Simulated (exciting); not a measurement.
# C: 7 runs along one coordinate

System: C (P6₃/mmc, 4 atoms in the cell).
Method: Kohn-Sham DFT of a periodic cell, PBE, all-electron LAPW+lo, shipped species files, no spin polarisation (exciting sodium).

The 7 runs differ only in the geometry, by an even scaling of the cell at fixed fractional positions. The structure derives from an entry of the Crystallography Open Database.

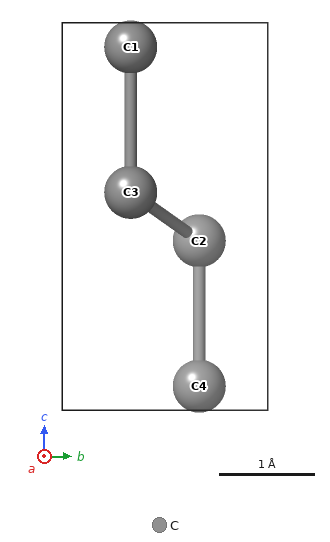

Figure 1. The structure of run 4 (ball-and-stick view of the cell of the calculation, along the a axis; atoms are numbered from 1 in the order of the input).

**Input of run 4**
```
<input>
  <title>C</title>
  <structure speciespath="./" tshift="false">
    <crystal scale="1">
      <basevect>4.766078258919 0.000000000000 0.000000000000</basevect>
      <basevect>-2.383039129459 4.127544848677 0.000000000000</basevect>
      <basevect>0.000000000000 0.000000000000 7.783026016884</basevect>
    </crystal>
    <species speciesfile="C.xml" rmt="1.38">
      <atom coord="0.666666666700 0.333333333300 0.937500000000"/>
      <atom coord="0.333333333300 0.666666666700 0.437500000000"/>
      <atom coord="0.666666666700 0.333333333300 0.562500000000"/>
      <atom coord="0.333333333300 0.666666666700 0.062500000000"/>
    </species>
  </structure>
  <groundstate do="fromscratch" ngridk="12 12 7" rgkmax="7" gmaxvr="14" lmaxapw="10" lmaxmat="10" lmaxvr="8" xctype="GGA_PBE" stype="Fermi Dirac" swidth="0.00183747" nempty="14" ValenceRelativity="iora*" epsengy="1e-06" epspot="1e-06" maxscl="80" tforce="true" outputlevel="normal"/>
</input>
```

Command:
```bash
OMP_NUM_THREADS=1 exciting_smp
```

Run 3 has the same physical settings and fractional positions; its lattice vectors (Å) are:
```
   2.505173    0.000000    0.000000
  -1.252586    2.169543    0.000000
   0.000000    0.000000    4.090958
```

**Results, with one run withheld**

| run | volume per atom (Å³) | free energy per atom, from the lowest run given (meV) | gap on the mesh (eV) |
| --- | --- | --- | --- |
| 1 | 5.332 | 37.87 | 3.17 |
| 2 | 5.445 | 17.86 | 3.25 |
| 3 | 5.559 | ? | ? |
| 4 | 5.672 | 0.00 | 3.39 |
| 5 | 5.786 | 0.83 | 3.45 |
| 6 | 5.899 | 7.41 | 3.51 |
| 7 | 6.012 | 19.26 | 3.56 |

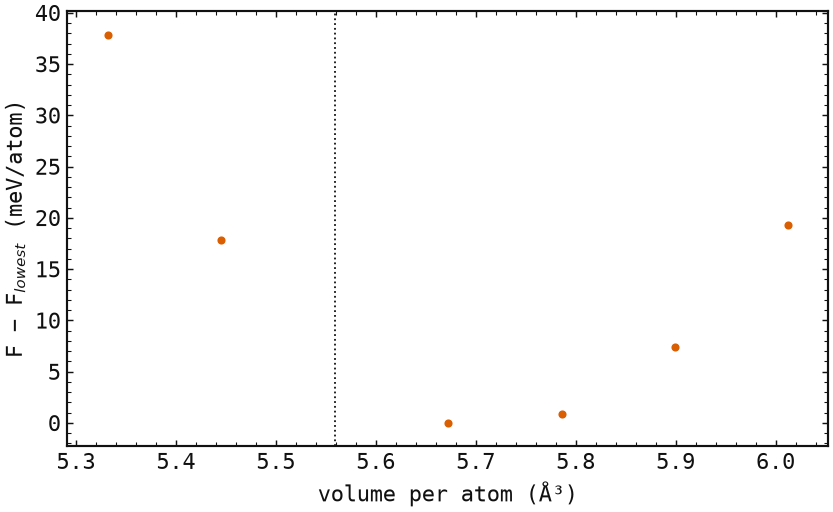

Figure 2. Free energy per atom of the runs given; the dotted line marks run 3.

Estimate the energy of run 3 from the others.

A cubic polynomial in V^(−2/3) (the Birch–Murnaghan form), fitted to the 6 runs given, misses them by at most 0.03 meV per atom. With x = V^(−2/3) − 0.31403 Å⁻², it reads F = −0.2117 + 390 x + 1.7782e+05 x² − 84290 x³ (meV per atom). At run 3 it gives 5.41 meV per atom, and the run itself gives 5.47. The fit has its minimum at 5.712 Å³ per atom, where V d²F/dV² gives 435 GPa. Cell shape and fractional positions are held, so this is the stiffness under even scaling; the relaxed bulk modulus wasn't computed. The gap on the mesh goes, without turning, from 3.17 eV in run 1 to 3.56 eV in run 7; run 3 has 3.32 eV. These are gaps of this functional on this mesh, which can miss the band edges; they aren't the measured gap.

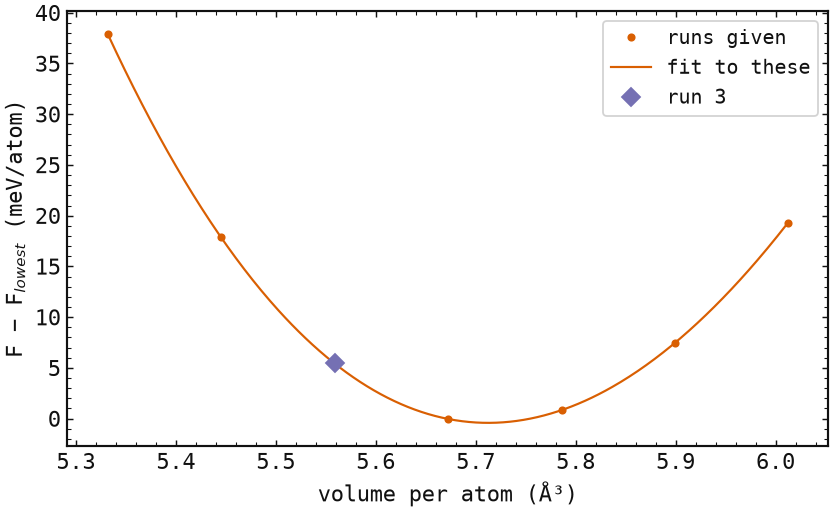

Figure 3. The fit and the withheld run.

**Some lines of the output (run 3)**
```
[...]
 Absolute change in total energy   (target) :  0.397926E-04  ( 0.100000E-05)
 Total energy                               :      -152.39069606
 Fermi energy                               :         0.51634940
 Estimated fundamental gap                  :         0.12196833
 Absolute change in total energy   (target) :  0.633848E-04  ( 0.100000E-05)
 Total energy                               :      -152.39069357
 Fermi energy                               :         0.51634946
 Estimated fundamental gap                  :         0.12196817
 Absolute change in total energy   (target) :  0.248541E-05  ( 0.100000E-05)
 Total energy                               :      -152.39069353
 Estimated fundamental gap                  :         0.12196821
 Absolute change in total energy   (target) :  0.419714E-07  ( 0.100000E-05)
 Estimated fundamental gap                  :         0.12196820
 Absolute change in total energy   (target) :  0.393089E-08  ( 0.100000E-05)
```

Wall times with 4 atoms in the input: PBE single point, 2.9 min; PBE equation of state (6 runs), 2.5 to 3.9 min each. They ran on one thread of Intel Xeon 6975P-C (Granite Rapids). This isn't a like-for-like benchmark. The hosts were shared, so the times are rough.
